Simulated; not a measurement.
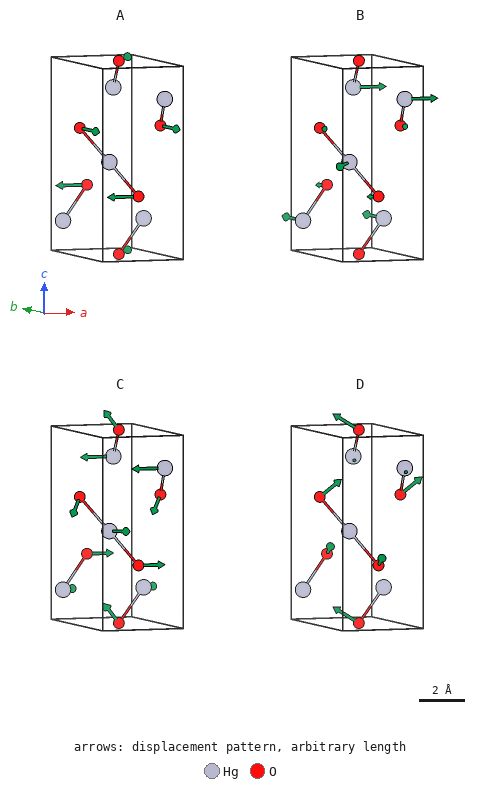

Four optical modes of a crystal of HgO relaxed at 2 GPa at the zone centre, in no order (one member of each degenerate set). The green arrows are the displacements of the atoms (eigenvector over the root of the mass), of arbitrary overall length and sign. The picture is a ball-and-stick view of the cell of the calculation, seen from a free direction.

Method: DFT PBE, scalar-relativistic, plane waves, PAW. Set-up: plane-wave cutoff 420 eV; k-point mesh 9 × 9 × 4; occupations fixed; target pressure 2 GPa; no spin polarisation.

Frequencies are those without the non-analytic (LO–TO) term.

> Order them from the lowest to the highest frequency (imaginary ones first).

C (49 cm⁻¹), B (62 cm⁻¹), D (128 cm⁻¹), A (386 cm⁻¹). C, E: It mainly bends the Hg–O bonds; the kinetic energy is shared as Hg 94 %, O 6 %. B, A₁: Atoms of one kind move against one another, with no net shift of any sublattice; it mainly bends the Hg–O bonds; the kinetic energy is shared as Hg 99 %, O 1 %. D, A₂: The Hg–O bond lengths don't change to first order, so for these it is a bending, tilting or sliding motion; the kinetic energy is shared as O 90 %, Hg 10 %. A, A₁: The Hg atoms hardly move; atoms of one kind move against one another, with no net shift of their sublattice; the kinetic energy is shared as O 99 %, Hg 1 %.

Timing: the PBE phonon run behind this took 6.1 min of wall time on 2 threads (processor not recorded). The program was a development build.
